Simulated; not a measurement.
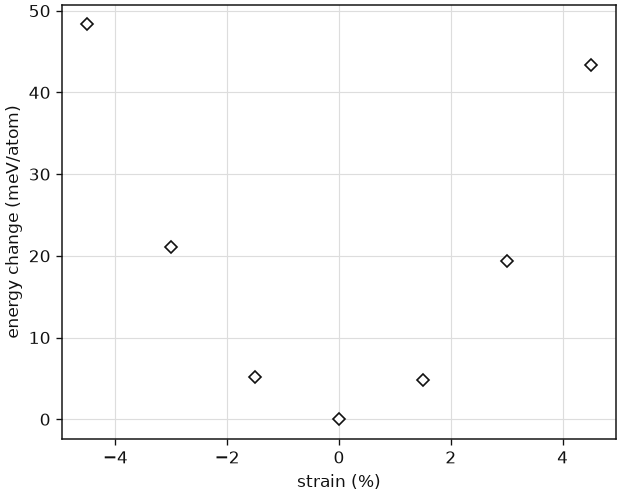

The picture above shows the energy change against strain for TaN, space group P6_3mc (No. 186).

Structure:
```
CELL_PARAMETERS angstrom
3.13446 0.00000 0.00000
-1.56723 2.71452 0.00000
0.00000 0.00000 6.08686
ATOMIC_POSITIONS crystal
Ta 0.33333 0.66667 0.03128
Ta 0.66667 0.33333 0.53128
N 0.33333 0.66667 0.35372
N 0.66667 0.33333 0.85372
```

How it was computed, with an electronic-structure code: energy, stress and cell of a relaxed crystal along a series of strains, atoms and what the cell freedom names relaxed within the symmetry; stress is positive in compression; plane waves with PAW datasets, Γ-centred k mesh; energies extrapolated to zero smearing. Level: r2SCAN, no spin polarisation.

```json
{"setting": "wave cutoff", "value": "500 eV"}
{"setting": "k mesh", "value": "18×18×10"}
{"setting": "occupations", "value": "Gaussian"}
{"setting": "smearing width", "value": "0.1 eV"}
{"setting": "strain kind", "value": "stretch along c with a and b held"}
{"setting": "cell freedom", "value": "cell held, only c stretched"}
```

From this curve and the settings, what does the calculation give for the stress zz, c/a and stress xx at the same points?

The stress zz falls from 27.31 GPa at strain −4.5 % to −23.57 GPa at 4.5 %, and changes sign near 0.0 %. The c/a rises from 1.8545 at strain −4.5 % to 2.0293 at 4.5 %. The stress xx falls from 11.25 GPa at strain −4.5 % to −7.90 GPa at 4.5 %, and changes sign near 0.0 %.

```tsv
strain (%)	stress zz (GPa)	c/a	stress xx (GPa)
-4.5	27.31	1.8545	11.25
-3.0	17.73	1.8837	7.08
-1.5	8.60	1.9128	3.35
0.0	-0.01	1.9419	0.00
1.5	-8.13	1.9710	-3.01
3.0	-16.00	2.0002	-5.63
4.5	-23.57	2.0293	-7.90
```

Wall time of the runs with 4 atoms in the input: r2SCAN single point, 13 s on one thread of AMD EPYC 9R45 (Zen 5); r2SCAN relaxation (6 runs), 2.5 to 3.1 min each on one thread of Intel Xeon at 2.7 GHz. Launch command: `dft run input.yaml --threads 1 --pin off --max-ram 2560MiB --backend cpu --events-out ev --progress --plain --runs-dir out`. This isn't a like-for-like benchmark. The hosts were shared with other jobs. The program was a development build.
